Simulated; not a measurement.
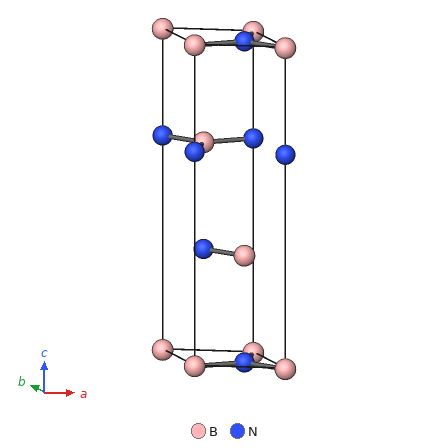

System: BN, space group R3m (No. 160). The picture shows the conventional cell.

Input of the run:
```
crystal:
  lattice:
    - [2.4821864623, 0.0022729228, -0.2359642405]
    - [-1.2318575695, 2.1549452225, 0.2359490178]
    - [-0.964960818, -0.8816409935, 3.0148092961]
  atoms:
    - { symbol: B, position: [0.9918541013, 0.9918329821, -0.0049269166] }
    - { symbol: "N", position: [0.6562948987, 0.3240510179, 0.9917319166] }
basis:
  ecutwfc: 420
kpoints:
  mp_grid: { grid: [12, 12, 12] }
hamiltonian:
  xc: pbe
  dispersion: d3bj
scf:
  occupations: { method: fixed }
output:
  eigenvalues: true
phonons:
  method: dfpt
  dielectric: true
  rigid_motions: translations
  eigenvectors: true
```

Command:
```bash
dft run input.yaml --threads 1 --pin off --max-ram 3072MiB --backend cpu --events-out ev --progress --plain --runs-dir out
```

Calculation: optical phonons of an insulator on the approach to the zone centre along x, y and z with the field of polar modes, imaginary frequencies are negative; plane waves with PAW datasets. Level: PBE with D3(BJ), no spin polarisation.

| setting | value |
| --- | --- |
| wave cutoff | 420 eV |
| k mesh | 12×12×12 |
| occupations | fixed |
| pressure | 6 GPa |

What does the calculation give for the polar optical modes, transverse and longitudinal, for each direction of approach to the zone centre?

Along x the polar lines lie at 716.3, 1383.5, 1618.6 cm⁻¹; along y the polar lines lie at 716.0, 1383.6, 1619.4 cm⁻¹; along z the polar lines lie at 804.5, 1383.5, 1388.9 cm⁻¹ (lines above 2 % of the strongest).

```tsv
at	frequency (cm⁻¹)	dipole strength ((D/Å)²/amu)
x	716.3	3.34
x	1383.5	27.3
x	1618.6	27.3
y	716.0	3.34
y	1383.6	27.3
y	1619.4	27.3
z	804.5	3.36
z	1383.5	27.3
z	1388.9	27.3
```

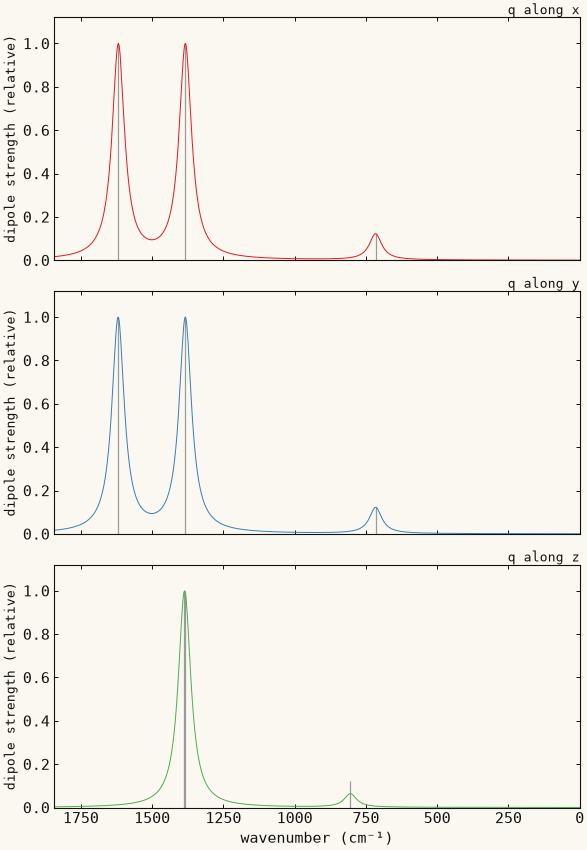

Lines are broadened by Lorentzians of 53 cm⁻¹ full width; each panel is scaled to its strongest line.

Caveats: symmetry narrowed by fft grid.

The PBE+D3(BJ) phonon run behind this took 89 s of wall time on one thread of Intel Xeon Platinum 8259CL (Skylake/Cascade Lake), with a peak memory of 0.7 GiB. The host was shared, so the time is rough. The program was a development build.
